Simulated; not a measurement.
## Run report: BN, band-structure calculation

The run: band-structure calculation of BN (P-1, 4 atoms in the cell). Method and program: DFT, PBEsol, all-electron LAPW, scalar-relativistic, no spin polarisation.

The structure derives from an entry of the Crystallography Open Database. It belongs to a series of runs on one base structure; here: equal xy, yz and zx shear strains of +3 %. Figures and captions count atoms from 1; the log counts them from 0 in places.

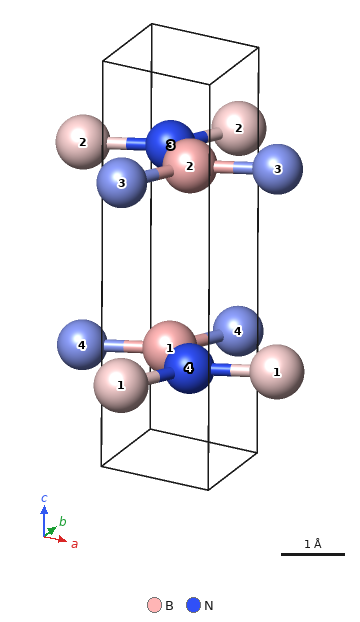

*The structure as given in the input (ball-and-stick view of the cell of the calculation, seen slightly off an axis; neighbours outside the cell are drawn fainter; atoms are numbered from 1 in the order of the input). An atom can appear more than once, as a periodic image.*

Near neighbours in the periodic cell (some may lie outside the picture): B has 3 N at 1.43 to 1.46 Å; N has 3 B at 1.43 to 1.46 Å.

Summary:

```tsv
quantity	value
outcome	converged
space group (tolerance 0.01 Å)	P-1 (2)
electrons in bands	24
free energy	−4320.3606 eV
Fermi energy	6.940 eV
gap on the k-point mesh	4.10 eV
pressure	0.62 GPa
largest force (length of the vector)	0.395 eV/Å
hardware	1 thread of Arm Neoverse V2, 24 GiB of memory available, shared host
wall time	80 s
peak memory	1.1 GiB
```

Input file:
```yaml
crystal:
  lattice:
    - [2.5039917043, 0.0375598756, 0.0375598756]
    - [-1.2194680458, 2.149740489, 0.0137478686]
    - [0.099918, 0.099918, 6.6612]
  atoms:
    - { symbol: B, position: [0.3333333333, 0.6666666667, 0.25] }
    - { symbol: B, position: [0.6666666667, 0.3333333333, 0.75] }
    - { symbol: "N", position: [0.3333333333, 0.6666666667, 0.75] }
    - { symbol: "N", position: [0.6666666667, 0.3333333333, 0.25] }
kpoints:
  mp_grid: { grid: [11, 11, 4] }
  band_path:
    path:
      - [0.0, 0.0, 0.0]
      - [0.0, -0.5, 0.0]
      - [0.0, 0.0, 0.5]
      - [0.0, 0.0, 0.0]
      - [-0.5, 0.0, 0.0]
      - [-0.5, 0.5, -0.5]
      - [0.0, 0.0, 0.0]
      - [-0.5, 0.0, -0.5]
      - [-0.5, 0.5, 0.0]
    npoints: 5
scf:
  occupations: { method: fermi_dirac, width: 0.02 }
hamiltonian:
  xc: pbesol
  pseudopotentials: { kind: all_electron, lapw: { basis_error: 0.001 } }
output:
  forces: true
  stress: true
  eigenvalues: true
```

Run as:
```bash
dft run input.yaml --threads 1 --pin off --max-ram 6144MiB --backend cpu --events-out ev --progress --plain --runs-dir out
```

What the program printed:
```
LAPW: plane waves up to 11.884 Å⁻¹, error target 1.0e-3 eV per atom; small_component_spin mean_spin; B in spheres of 0.675 Å, 5 of its electrons in bands, Dirac shells []; N in spheres of 0.752 Å, 7 of its electrons in bands, Dirac shells [] (how accurate: hamiltonian.pseudopotentials.lapw.basis_error, Limitations)
Engine: dft, aarch64-unknown-linux-gnu
Pseudopotentials: kind: all_electron
Pseudopotential: B, LAPW, valence charge 5, lapw/all_electron/scalar/gaussian/B, Koelling and Harmon's equation, gaussian nucleus
Pseudopotential: N, LAPW, valence charge 7, lapw/all_electron/scalar/gaussian/N, Koelling and Harmon's equation, gaussian nucleus
Functional definition: PBEsol
  exchange = pbesol_x
  correlation = pbesol_c
Crystal: 4 atoms, lattice volume = 36.146 Å³
Basis set: ecut = 538.0976279327379 eV, 1035 PW (Γ), exchange–correlation at level 2
Bands: 16, of which v1, the nominal top of the filled ones, is band 12 counted from 1 (11 counted from 0)
Symmetry: 2 space group operations
Space group: P-1 (ITA 2), of the structure as read, at distance tolerance 3.3e-5 Å
k-points: 243 of 484
Non-local potential: B, projectors of the file, none
Non-local potential: N, projectors of the file, none
Initial density: superposition of atomic densities (chi_scale 0.1, normalization cell, long waves kept (reshape's long-wave potential 0.00 eV rms))
Initial wavefunctions: plane waves of lowest kinetic energy (no species holds an atomic orbital)
Functional: x = pbesol(κ = 0.804, μ = 0.12345679012345678), c = pbesol(β = 0.046)
iter 1 solved again at ethr=3.50e-2 eV; its pass at ethr=1.00e-1 eV (dr2=8.41e0 eV) is discarded
SCF iter   1: F=—  HF=-4323.890789 eV  |F-HF|=—  |Δ(HF+E_count)|=         —  Δρ=1.54e-1  dr2=8.42e0  ethr=3.50e-2  ⟨swp⟩=2.0  Hψ=27830  notcnv=0
preconditioner: auto → none  [insulator: Δε(μ)=6.082 eV  Ē_g=17.154 eV  σ=0.020 eV  W_gap=1.00  n_scr=4 (ndim 8)  ℏωp=24.7 eV  f_vac=0.000  D(μ)=0.00/eV (n_scr^D=0)  ε∞_Penn≈3.1]
iter 2 solved again at ethr=3.02e-3 eV; its pass at ethr=3.50e-2 eV (dr2=7.26e-1 eV) is discarded
SCF iter   2: F=—  HF=-4320.730816 eV  |F-HF|=—  |Δ(HF+E_count)|=    3.16e0  Δρ=5.83e-2  dr2=7.28e-1  ethr=3.02e-3  ⟨swp⟩=2.0  Hψ=21160  notcnv=0  defer=2
SCF iter   3: F=—  HF=-4320.392184 eV  |F-HF|=—  |Δ(HF+E_count)|=   3.39e-1  Δρ=2.24e-2  dr2=1.20e-1  ethr=3.02e-3  ⟨swp⟩=3.0  Hψ=11294  notcnv=0
SCF iter   4: F=—  HF=-4320.360747 eV  |F-HF|=—  |Δ(HF+E_count)|=         —  Δρ=5.00e-3  dr2=4.82e-3  ethr=5.01e-4  ⟨swp⟩=3.0  Hψ=12016  notcnv=0
the basis was enlarged: its passes take 96.7 KiB over the memory plan, 1 of 1 planned eigensolver slots
SCF iter   5: F=—  HF=-4320.360560 eV  |F-HF|=—  |Δ(HF+E_count)|=   1.88e-4  Δρ=5.48e-4  dr2=4.70e-5  ethr=2.01e-5  ⟨swp⟩=3.0  Hψ=10979  notcnv=0
SCF iter   6: F=—  HF=-4320.360575 eV  |F-HF|=—  |Δ(HF+E_count)|=   1.53e-5  Δρ=4.17e-5  dr2=2.68e-7  ethr=1.96e-7  ⟨swp⟩=3.0  Hψ=9535  notcnv=0
SCF iter   7: F=—  HF=-4320.360575 eV  |F-HF|=—  |Δ(HF+E_count)|=   2.83e-7  Δρ=8.21e-6  dr2=1.23e-7  ethr=1.12e-9  ⟨swp⟩=3.0  Hψ=10657  notcnv=0
SCF iter   8: F=-4320.360575 eV  HF=-4320.360575 eV  |F-HF|=2.70e-9  |Δ(HF+E_count)|=   3.55e-8  Δρ=1.89e-6  dr2=3.81e-9  ethr=5.13e-10  ⟨swp⟩=3.0  Hψ=9928  notcnv=0
SCF 1 converged in 8 iterations: F = -4320.360575 eV  dr2 = 3.81e-9
```

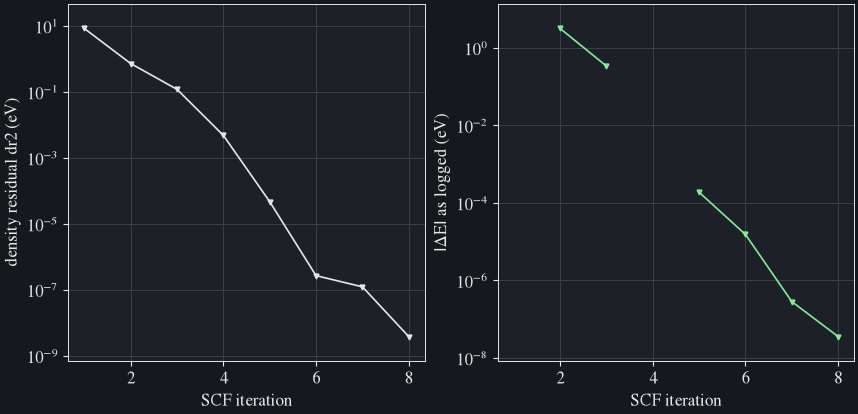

*Convergence of the self-consistent field: density residual dr2 and size of the energy change against the SCF iteration.*

The residual falls at every step.

```
NSCF: frozen V_eff on 41 k-points
SCF converged after 8 iterations
Free energy (F): -4320.360575 eV
Harris-Foulkes:  -4320.360575 eV  (|F-HF|=2.70e-9)
Internal energy: -4320.360575 eV  (E = F + TS)
E sigma→0 (E₀):  -4320.360575 eV
Fermi energy:    6.939737 eV
--- Per-component energies (eV) ---
  E_band       = -2171.638461
  E_kinetic    = 4304.576885
  E_xc         = -580.480037
  E_electrostatic = -8044.457423  (all electrons and nuclei)
  E_smearing   = -0.000000  (= −TS)
  E_closure    = 0.000000  (closes the sum)
  E_atoms      = -4283.694674  (free atoms, spherical and without spin; not in F)
  Σ components = -4320.360575   (vs F -4320.360575, Δ=0.00e0)
  Basis errors (estimates in eV, not in F): energy 6.1e-4 per atom: plane waves 5.8e-4 (3.8e-4 summed), levels above the bands 1.4e-195, relativity 1.6e-8, radial functions 3.0e-5, core shells 0.0e0; eigenvalues (radial functions only) 3.1e-6; not estimated: angular momenta, meshes, grids; target (lapw.basis_error) 1.0e-3; muffin-tin radii B 0.675 Å, N 0.752 Å
--- Forces (eV/Å), atoms counted from 1 ---
  atom   1  B     -0.39002862     0.02863370    -0.00611634
  atom   2  B      0.39002862    -0.02863370     0.00611634
  atom   3  N     -0.39341999     0.02882968    -0.00487177
  atom   4  N      0.39341999    -0.02882968     0.00487177
  max |Σ_I F_I| component: 0.00e0 eV/Å
--- Stress (GPa, compression-positive) ---
        0.501312     -11.234052      -0.297527
      -11.234052       0.460527      -0.297955
       -0.297527      -0.297955       0.896067
  P = ⅓ Tr σ = 0.6193 GPa (6.193 kbar)
--- Band table (eV; the first three rows and the last of 243) ---
  k-point 0: bands = ["-368.0036", "-368.0036", "-165.7546", "-165.7545", "-12.9382", "-12.6406", "-1.4598", "0.6927", "3.4379", "3.4742", "3.5828", "3.6178", "9.8573", "14.9618", "15.8203", "16.0784"]
  k-point 1: bands = ["-368.0036", "-368.0036", "-165.7546", "-165.7545", "-12.8970", "-12.6867", "-1.1985", "0.3010", "3.4432", "3.4689", "3.5879", "3.6127", "10.5630", "14.0422", "15.9179", "16.0566"]
  k-point 2: bands = ["-368.0036", "-368.0036", "-165.7545", "-165.7545", "-12.7943", "-12.7942", "-0.5096", "-0.5095", "3.4546", "3.4576", "3.5991", "3.6016", "12.2379", "12.2384", "15.9850", "16.0130"]
  k-point 242: bands = ["-368.0036", "-368.0036", "-165.7544", "-165.7544", "-10.1437", "-10.0567", "-3.4377", "-3.3462", "0.6471", "0.6924", "2.8266", "3.6841", "9.8400", "10.8811", "15.0580", "15.9897"]
```

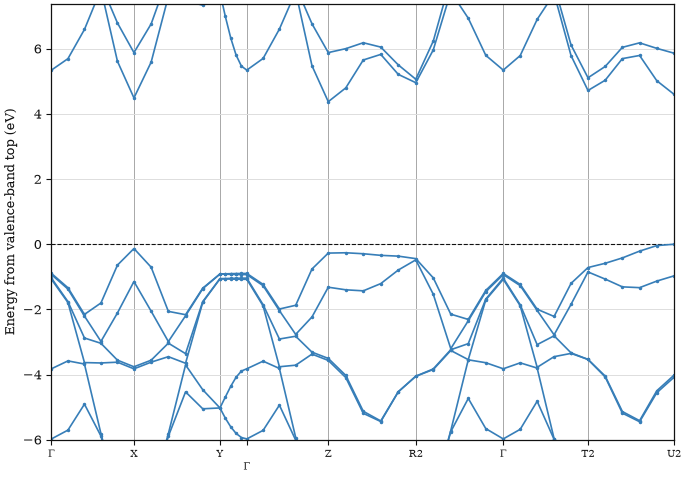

*Band structure along Γ–X–Y–Γ–Z–R2–Γ–T2–U2, with energies from the valence-band top.*

There is a gap of 4.37 eV on this path, indirect, from U2 to Z.

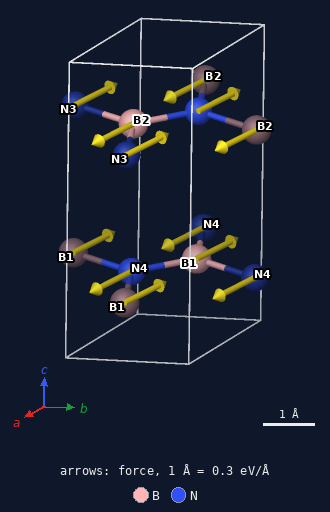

*Forces on the atoms as yellow arrows (ball-and-stick view of the cell of the calculation, seen at an oblique angle; neighbours outside the cell are drawn fainter; atoms are numbered from 1 in the order of the input).*

The largest act on N3, N4 (0.39 eV/Å); B1, B2 (0.39 eV/Å). The geometry is not a stationary point of this energy.
